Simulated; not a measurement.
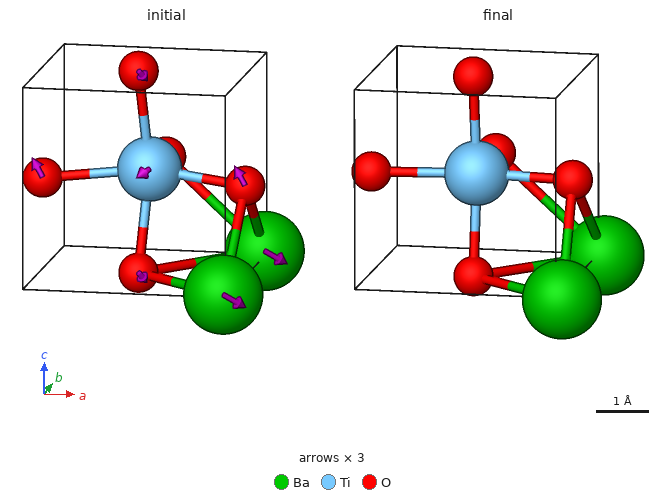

The structure of solid BaTiO$_{3}$ (set up in P1) before (left) and after (right) a relaxation, at one scale. The purple arrows give the displacements (the part carried along by the change of the cell is left out), magnified 3 times.

Style: ball-and-stick. Shown: the cell of the calculation, slightly off an axis.

Case: input fault: a relaxation cut at too few steps.

Level of theory: DFT LDA, scalar-relativistic, plane waves, PAW. Settings: plane-wave cutoff 420 eV; k-point mesh 6 × 6 × 6; occupations gaussian; smearing width 0.02 eV; no spin polarisation; cell and atoms relaxed; force threshold 0.005 eV/Å; at most 2 steps.

Q: Summarise the run.

A: The relaxation stopped without meeting its thresholds, so the last structure isn't shown to be converged. It used up its limit of 2 steps. The largest move relative to the cell is that of the Ba atom, 0.19 Å along [3 2 −2]. Largest moves by element: Ba 0.19 Å, O 0.15 Å, Ti 0.12 Å. Cell: a 4.004 → 3.978 Å (−0.6 %), b 4.004 → 4.022 Å (+0.4 %), c 4.004 → 3.961 Å (−1.1 %), β 89.9° → 90.1°, γ 89.9° → 89.3°. Volume −1.3 %. Some distances before and after: Ba–O 3.013 → 2.740 Å, Ba–Ti 3.634 → 3.375 Å, Ba–O 2.648 → 2.906 Å, Ba–Ti 3.296 → 3.554 Å. Bond angles that change, for instance: Ti–O–Ti 159.6° → 169.6°, O–Ti–O 159.6° → 169.6°, Ba–O–Ti 100.1° → 90.2°. The space group stays P1 (No. 1). The energy falls by 64.0 meV per atom in 1 geometry step. The largest force component goes from 1.7 to 0.79 eV/Å. Pressure: −5.52 GPa at the start and −2.37 GPa at the end. The run took 24 s on 1 thread of Intel(R) Xeon(R) 6975P-C (Granite Rapids), on a shared host, peak memory 0.51 GiB.
